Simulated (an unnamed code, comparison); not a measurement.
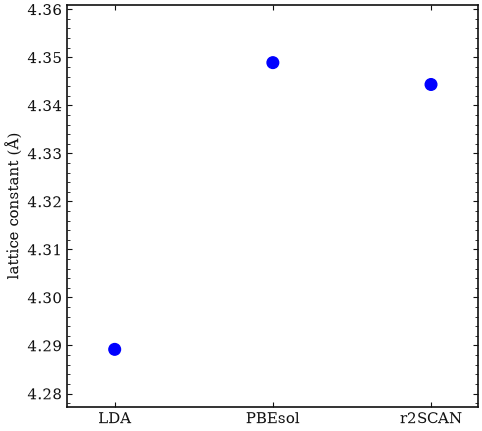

The plot gives the lattice constant a (P3_1, standard setting, hexagonal axes) of B₂O₃ (alpha (low-pressure, trigonal)), space group P3_1 (No. 144) by several levels of theory; the measured value is left out.

How it was computed, with the unnamed code: density functional and related methods for the ideal system with static nuclei, beside a published experiment.

The measurement: crystal structure determination (literature); low-pressure crystalline phase.

Settings: LDA: 420 eV, k mesh 6×6×4, own relaxed cell; PBEsol: 420 eV, k mesh 6×6×4, own relaxed cell; r2SCAN: 500 eV, k mesh 6×6×4, own relaxed cell.

**Where does the measured value lie?**

The measured value is 4.3358 Å. Nearest: r2SCAN. From nearest to farthest: r2SCAN 4.344 (+0.2 %); PBEsol 4.349 (+0.3 %); LDA 4.289 (−1.1 %) (values in Å). The measurement lies within the span of the levels.

Caveats: measured value quoted from an earlier experiment; about the measurement: literature value cited from another work; measurement temperature not stated; about the measurement and the calculation: same hexagonal cell edge of the same trigonal phase; measured at an unstated temperature, computed for static nuclei.

Notes kept with the whole set of runs made for this paper; some concern runs or levels that aren't shown here:
- The LDA relaxation ended in space group 152, not 144.
- The PBEsol relaxation ended in space group 152, not 144.
- The r2SCAN relaxation ended in space group 152, not 144.
- Plain PBE (with or without D3, U or spin-orbit coupling) is not among the levels shown.

Wall time of the runs with 15 atoms in the input, where recorded: PBEsol single point, 1.1 s; LDA single point, 1.6 s; r2SCAN single point, 1.8 s; r2SCAN cell relaxation (2 runs), 10 to 12 s each; PBEsol cell relaxation (2 runs), 11 to 14 s each; LDA cell relaxation (2 runs), 17 to 18 s each. They ran on 8 threads of AMD EPYC 9R45 (Zen 5) or Intel Xeon Platinum 8488C (Sapphire Rapids). This isn't a like-for-like benchmark. The hosts were shared with other jobs. The unnamed code was a development build.
